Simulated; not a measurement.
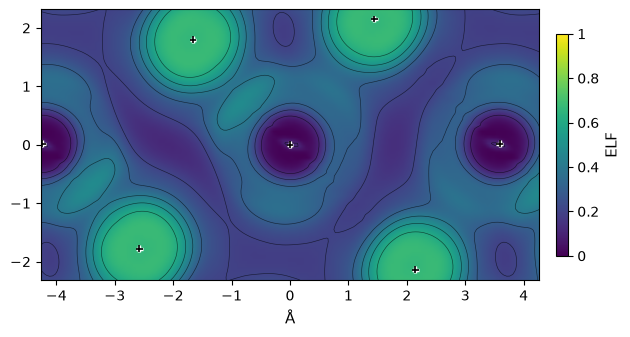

The ELF on a plane through atoms (crosses mark nuclei in the plane).

Computed with DFT PBEsol, scalar-relativistic, plane waves, PAW.

Candidates:
A. Ti2AlC, a = 2.99 Å, b = 5.28 Å, c = 13.67 Å, α = 90.00°, β = 90.00°, γ = 89.96°. Space group Cmcm; a structure from a database of computed crystals, not necessarily the ambient phase; changed on purpose from its base cell (uniaxial strain along a, b, c and atoms relaxed: -1.5 %); computed without spin polarisation.
B. TiO, a = 2.82 Å, b = 2.82 Å, c = 5.46 Å, α = 90.00°, β = 90.00°, γ = 120.00°. Space group P6₃/mmc; a structure from a database of computed crystals, not necessarily the ambient phase; computed without spin polarisation.
C. GePt3, a = 7.83 Å, b = 7.82 Å, c = 5.47 Å, α = 90.00°, β = 134.05°, γ = 90.00°. Space group C2/m; a structure from a database of computed crystals, not necessarily the ambient phase.

> Which system is this?

Candidate C: GePt3 on the (010) plane of the conventional cell, which holds Ge and Pt. Ge–Pt (2.45 Å): the ELF is about 0.45 at the midpoint. Ge–Pt (2.59 Å): the ELF is about 0.35 at the midpoint.

Wall times, where recorded: PBEsol single point (4 atoms), 29 s on one thread of Intel Xeon 6975P-C (Granite Rapids); PBEsol cell relaxation (8 atoms), 4.7 min on 2 threads of Intel Xeon at 2.5 GHz (Skylake/Cascade Lake). The times give a sense of scale, and aren't a controlled comparison. The hosts were shared, and the program was a development build.
